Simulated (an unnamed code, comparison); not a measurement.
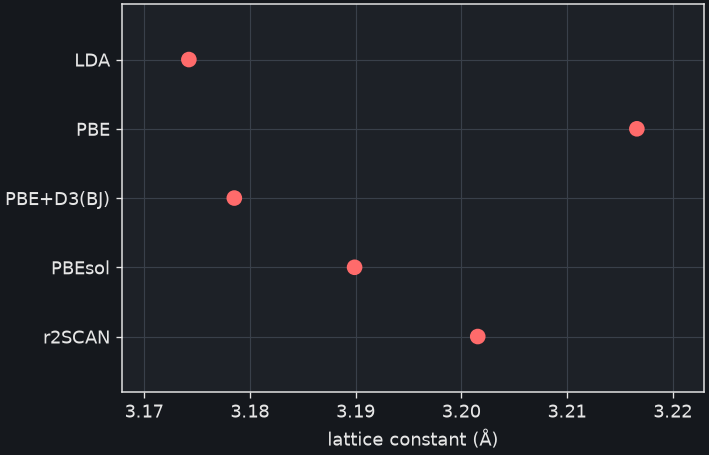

The plot gives the lattice constant a (I4/mmm, standard setting) of MoSi₂ (tetragonal MoSi2-type), space group I4/mmm (No. 139) by several levels of theory; the measured value is left out.

Method: density functional and related methods for the ideal system with static nuclei, beside a published experiment (unnamed code).

The measurement: powder X-ray diffraction; Czochralski-grown material.

Settings: LDA: 420 eV, k mesh 18×18×18, own relaxed cell; PBE: 420 eV, k mesh 18×18×18, own relaxed cell; PBE+D3(BJ): 420 eV, k mesh 18×18×18, own relaxed cell; PBEsol: 420 eV, k mesh 18×18×18, own relaxed cell; r2SCAN: 500 eV, k mesh 18×18×18, own relaxed cell.

### What does the experiment give, and which level comes nearest?

The measured value is 3.20519 Å. Nearest: r2SCAN. From nearest to farthest: r2SCAN 3.202 (−0.1 %); PBE 3.217 (+0.4 %); PBEsol 3.190 (−0.5 %); PBE+D3(BJ) 3.179 (−0.8 %); LDA 3.174 (−1.0 %) (values in Å). The measurement lies within the span of the levels: LDA falls short and PBE overshoots, the usual pattern of over- and underbinding.

Keep in mind: about the measurement and the calculation: same quantity of the same phase; measured on powder at unstated temperature, computed with static nuclei; runs made as convergence tests (coarser mesh, lower cutoff, thinner slab) are left out here.

Notes kept with the whole set of runs made for this paper; some concern runs or levels that aren't shown here:
- Warning in the output of PBE, cutoff lowered to 240 eV probe on 8×8×8, PBE, cutoff lowered to 240 eV relax on 18×18×18, PBE, cutoff lowered to 240 eV tightm on 18×18×18: Warning: basis.ecutwfc = 240 eV is below the records' recommended 420 eV, and the density's cutoff is lower with it unless basis.ecutrho_ratio is high enough to keep the records' density cutoff: compare with a run at a higher cutoff
- The levels marked 'coarse k mesh' or 'cutoff lowered' are unconverged on purpose, to show what the saving costs.
- The runs used are flagged as follows: the cutoff lies below the one recommended for the datasets (PBE, cutoff lowered to 240 eV probe on 8×8×8, PBE, cutoff lowered to 240 eV relax on 18×18×18, PBE, cutoff lowered to 240 eV tightm on 18×18×18).
- The levels differ in their occupations: smearing of 0.15 eV for PBE, coarse k mesh, PBE, cutoff lowered to 240 eV, PBE, PBEsol, r2SCAN; smearing of 0.1 eV for LDA, PBE+D3(BJ).
- A check of the database entry that serves as start cell says: an entry of 1927. It is no reference to that extent; relaxed levels don't depend on it.

Time and hardware: 15 of the runs behind this (unnamed code; inputs of 3 atoms) needed 1.5 s to 3.1 min of wall time each (median 74 s), on 1 to 2 threads of various Arm Neoverse and Intel Xeon processors. For example: PBE single point (2 runs), 1.5 to 2 s each on one thread; PBEsol single point, 2.5 s on one thread; PBEsol cell relaxation (2 runs), 59 to 74 s each on one thread; PBE cell relaxation (5 runs), 8.7 s to 2.1 min each on one thread; LDA cell relaxation, 2.9 min on one thread; PBE+D3(BJ) cell relaxation, 3.1 min on one thread. Launch command of the longest: `dft run input.yaml --threads 1 --pin off --max-ram 2560MiB --backend cpu --events-out ev --progress --plain --runs-dir out`. The times give a sense of scale, and aren't a controlled comparison. The hosts were shared, so the times are rough. The unnamed code was a development build.
